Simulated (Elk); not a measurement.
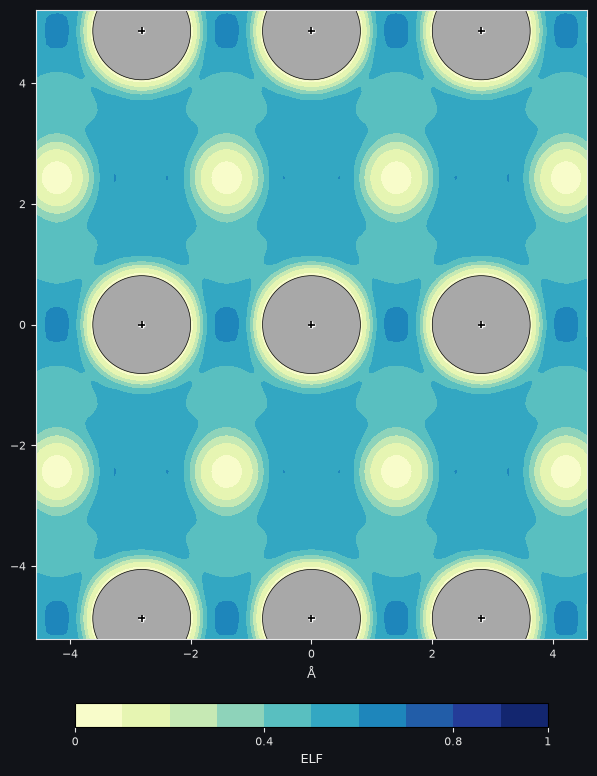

The ELF on a plane through atoms (crosses mark nuclei in the plane; grey discs cover the cores).

Computed with Kohn-Sham DFT of a periodic cell, PBE, APW+lo converged in Elk.

Candidates:
A. AlN, a = 4.07 Å, b = 4.07 Å, c = 4.07 Å, α = 90.00°, β = 90.00°, γ = 90.00°. Space group Fm-3m; a structure from a database of computed crystals, not necessarily the ambient phase.
B. Pt, a = 2.76 Å, b = 2.76 Å, c = 4.79 Å, α = 90.00°, β = 90.00°, γ = 120.00°. Space group P6₃/mmc; a structure from a database of computed crystals, not necessarily the ambient phase.
C. Al, a = 2.81 Å, b = 2.81 Å, c = 4.87 Å, α = 90.00°, β = 90.00°, γ = 120.00°. Space group P6₃/mmc; a structure from a database of computed crystals, not necessarily the ambient phase.

**Which system is this?**

Candidate C: Al on the (100) plane of the conventional cell, which holds Al. Al–Al (2.81 Å): the ELF peaks at about 0.65 between the atoms.

Timing: 3 timed runs behind this (PBE single point; inputs of 2 atoms) took 50 s to 2.6 min of wall time each, on 2 threads of various Arm Neoverse and Intel Xeon processors. Launch command: `OMP_NUM_THREADS=2 elk`. The hosts were shared with other jobs.
